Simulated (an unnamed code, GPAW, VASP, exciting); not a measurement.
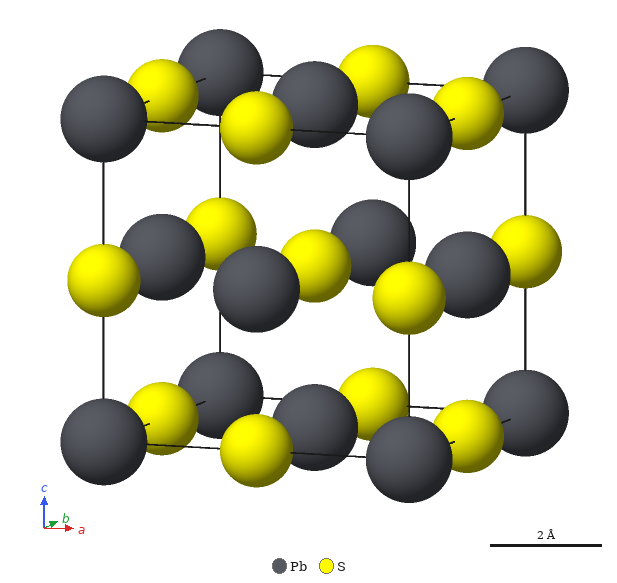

PbS, rock salt (NaCl type), space group Fm-3m (No. 225), a = 5.931 Å, b = 5.931 Å, c = 5.931 Å, α = 90.00°, β = 90.00°, γ = 90.00° (26.09 Å³/atom). Figure: spheres-only view slightly off an axis. Thin lines show the conventional unit cell, with boundary atoms drawn in all their periodic places. The cell is a measured structure from the Crystallography Open Database.

The cell was scaled uniformly, at fixed shape and fractional positions, in five programs or potential sets. Alike in all runs: functional PBE; k mesh 8 × 8 × 8 on the run's cell of 2 atoms; occupations fermi-dirac, width 0.05 eV; no spin polarisation; no spin-orbit coupling.

Energies from exciting (all-electron):

| volume (Å³/atom) | E − E(lowest point) (meV/atom) |
| --- | --- |
| 24.521 | 48.37 |
| 25.042 | 29.87 |
| 25.564 | 15.70 |
| 26.086 | 6.86 |
| 26.607 | 1.59 |
| 27.129 | 0.00 |
| 27.651 | 1.61 |

Q: Fit a third-order Birch-Murnaghan equation of state to these points.

A: V0 = 27.12 Å³/atom (a0 = 6.009 Å), B0 = 51.3 GPa and B0′ = 4.9. V0 lies 4.0 % above the volume of the cell as given.

The same fit in all programs:

| program | V0 (Å³/atom) | a0 (Å) | B0 (GPa) | B0′ |
| --- | --- | --- | --- | --- |
| exciting (all-electron) | 27.12 | 6.009 | 51.3 | 4.9 |
| GPAW (PAW data 1.2.1) | 27.03 | 6.002 | 53.1 | 4.0 |
| unnamed code (unnamed-code PAW soft_1) | 27.12 | 6.009 | 53.0 | 4.1 |
| unnamed-code LAPW (all-electron) | 27.12 | 6.009 | 53.0 | 4.1 |
| VASP (PBE potentials, release 64 Pb_d, S) | ? | ? | ? | ? |

Q: Estimate the row of VASP (PBE potentials, release 64 Pb_d, S).

A: V0 = 27.12 Å³/atom, a0 = 6.009 Å, B0 = 53.0 GPa and B0′ = 4.1. The other rows span 27.03 to 27.12 Å³/atom and 51.3 to 53.1 GPa.

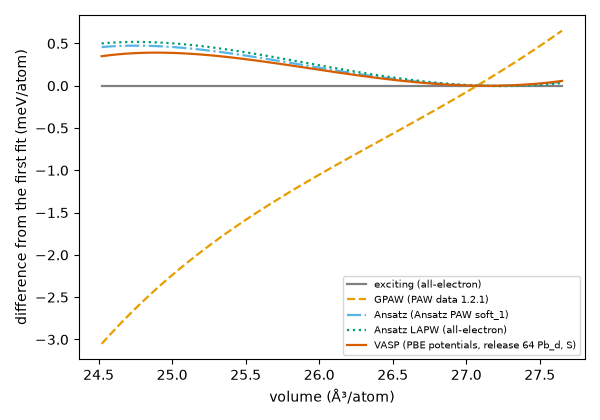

Each fitted curve, counted from its own minimum, less that of exciting (all-electron). With one functional throughout, the spread comes from potentials, basis sets and numerical settings; B0′ is uncertain by a few tenths over so narrow a range. That of exciting (all-electron) lies further off, for reasons not traced.

Caveat: spin-orbit coupling is left out, which matters for Pb, in volumes and forces too.

Wall time of the runs with 2 atoms in the input, where recorded: PBE equation of state in the unnamed code (2 runs), 7.6 to 63 s each on one thread. The times give a sense of scale. The hosts were shared, so the times are rough. The unnamed code was a development build.
